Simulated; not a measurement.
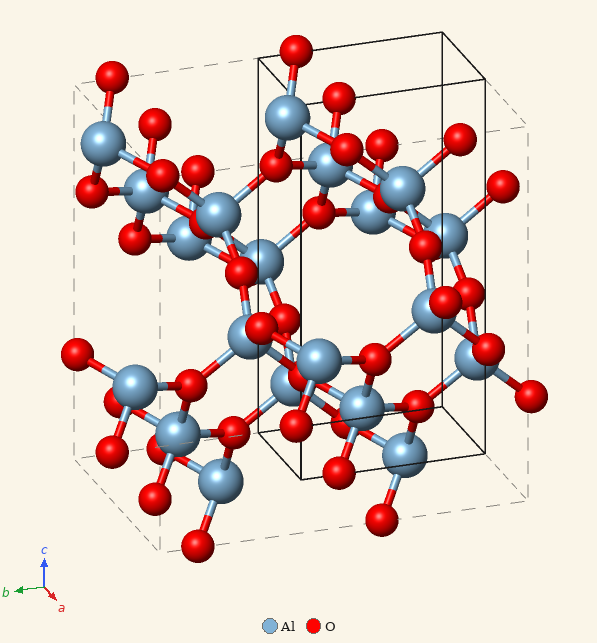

Shown here is a ball-and-stick view of the crystal, taken from a general direction. The picture spans 2×2×1 cells, one conventional unit cell being drawn with solid lines.

Al2O3, space group Pmn2_1 (No. 31), a = 2.97 Å, b = 4.59 Å, c = 9.57 Å, α = 90.00°, β = 90.00°, γ = 90.00°.

Level of theory and settings: DFT LDA, scalar-relativistic, plane waves, PAW, plane-wave cutoff 420 eV, k-points about 0.26 Å⁻¹ apart, Gaussian smearing of 0.05 eV, no spin polarisation.

Is the electronic structure metallic or gapped?

An insulator at this level, with a gap of 3.35 eV on the k-mesh (the true edges may lie between mesh points, so the gap can be somewhat smaller).

State the hydrostatic pressure.

The computed pressure is -0.6 GPa (stretched: it would shrink). The stress isn't hydrostatic: its largest component is 1.4 GPa in size.

The model was built from a structure listed in the Materials Project. The cell was then strained or its atoms displaced on purpose. An electronic-structure calculation with the program was run on it.

The LDA single point behind this (10 atoms in its input) took 12 s of wall time on 2 threads of Intel Xeon Platinum 8488C (Sapphire Rapids), with a peak memory of 0.5 GiB. The host was shared, so the time is rough. The program was a development build.
